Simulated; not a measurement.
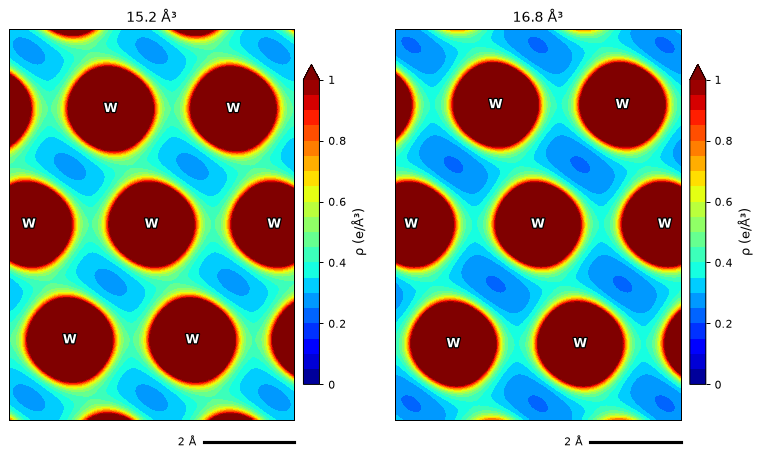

W. The valence pseudo-density of cells scaled evenly to different volumes (given per atom above each panel), on the (100) plane of each (indices in the axes of the cell below), at one length scale and on one colour scale.

Level of theory: Kohn-Sham DFT of a periodic cell, HSE06, built-in PAW.

The largest cell:

```yaml
crystal:
  lattice:
    - [-1.61338, 1.61338, 1.61338]
    - [1.61338, -1.61338, 1.61338]
    - [1.61338, 1.61338, -1.61338]
  atoms:
    - { symbol: W, position: [0.00000, 0.00000, 0.00000] }
```

| volume (Å³/atom) | W–W contact in the plane (Å) | ρ at its midpoint (e/Å³) | pressure (GPa) | 
| --- | --- | --- | --- |
| 15.21 | 2.704 | 0.447 | 14.1 | 
| 16.16 | 2.759 | ? | ? | 
| 16.80 | 2.794 | 0.394 | −17.8 | 

**What values belong in the row with question marks?**

Over the known rows ln ρ falls by 1.40 per Å of W–W distance (the line through the two), which gives 0.414 e/Å³ at 2.759 Å; the calculation gives 0.414 e/Å³. For the pressure, a straight line in volume between the neighbouring rows gives −5.0 GPa; the calculation gives −7.0, lower because pressure rises ever faster on compression.

Timing: 3 timed runs behind this (HSE06 single point) took 12 to 15 s of wall time each, on one NVIDIA H100 GPU, with 2 threads of AMD EPYC 7R13 (Zen 3). The hosts were shared with other jobs. The program was a development build.
